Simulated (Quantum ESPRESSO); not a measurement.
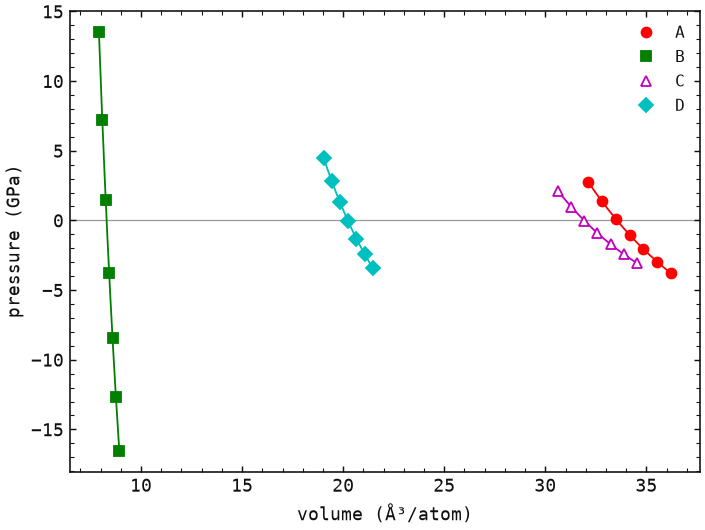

The picture above shows the pressure against volume, with one curve for each compound, for AlN, BaS, LaSb and MgSe (all in space group Fm-3m (No. 225)). The labels are replaced by letters.

How it was computed, with Quantum ESPRESSO 7.5: plane-wave DFT, no spin polarisation; energies at scaled volumes of the given cell, shape and fractions fixed, counted from the fit's minimum, third-order Birch-Murnaghan fit. Level: PBEsol.

| setting | value |
| --- | --- |
| occupations | Fermi–Dirac |
| smearing width | 0.05 eV |
| potentials | GBRV 1.5 PBEsol |
| wave cutoff | 612.3 eV |
| density cutoff | 4898 eV |

Which letter stands for which compound?

Answer. A: LaSb; B: AlN; C: BaS; D: MgSe.

Cost: 4 timed runs behind this (PBEsol equation of state; inputs of 2 atoms) took 20 s to 2 min of wall time each, on 2 MPI ranks of various AMD EPYC and Intel Xeon processors. The hosts were shared, so the times are rough.
